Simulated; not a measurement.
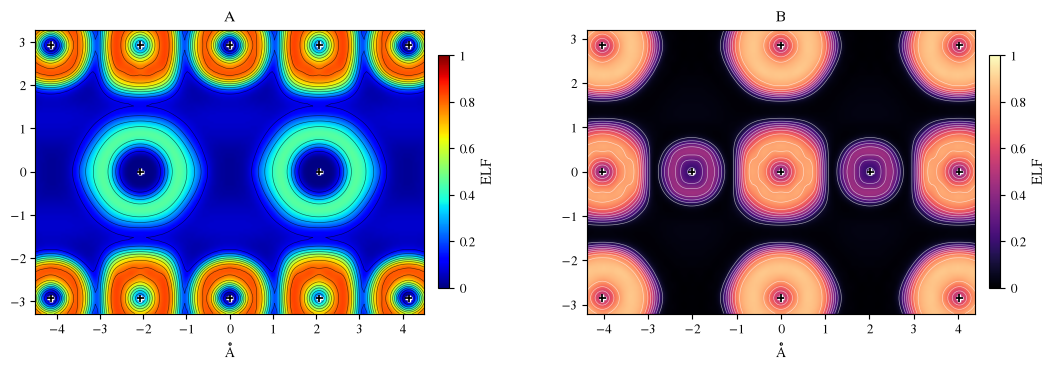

The ELF of 2 systems, each on a plane through atoms (crosses mark nuclei in the plane).

Computed with DFT PBEsol, scalar-relativistic, plane waves, PAW.

System 1: KMgF3, the (011) plane of the conventional cell. Space group Pm-3m; changed on purpose from its base cell (volume × 1.03).

System 2: ZrPbO3, the (011) plane of the conventional cell. Space group Pm-3m; a structure from a database of computed crystals, not necessarily the ambient phase.

Q: Which map belongs to which system?

A: Panel A is system 2, ZrPbO3: the plane holds Zr, Pb and O. Zr–O (2.07 Å): the ELF peaks at about 0.85 in the valence shell of O, 0.6 Å from its nucleus, and drops to about 0.20 between the two atoms (no shared electron pair shows on this line). Panel B is system 1, KMgF3: the plane holds K, Mg and F. Mg–F (2.02 Å): the ELF peaks at about 0.80 in the valence shell of F, 0.7 Å from its nucleus, and is about 0.25 at the midpoint (a largely ionic contact).

Timing: of two timed runs behind this (PBEsol single point; inputs of 5 atoms), the shorter needed 2.2 s of wall time and the longer 29 s, on 1 to 2 threads of Intel Xeon 6975P-C (Granite Rapids) or Intel Xeon Platinum 8375C (Ice Lake). The hosts were shared, so the times are rough. The program was a development build.
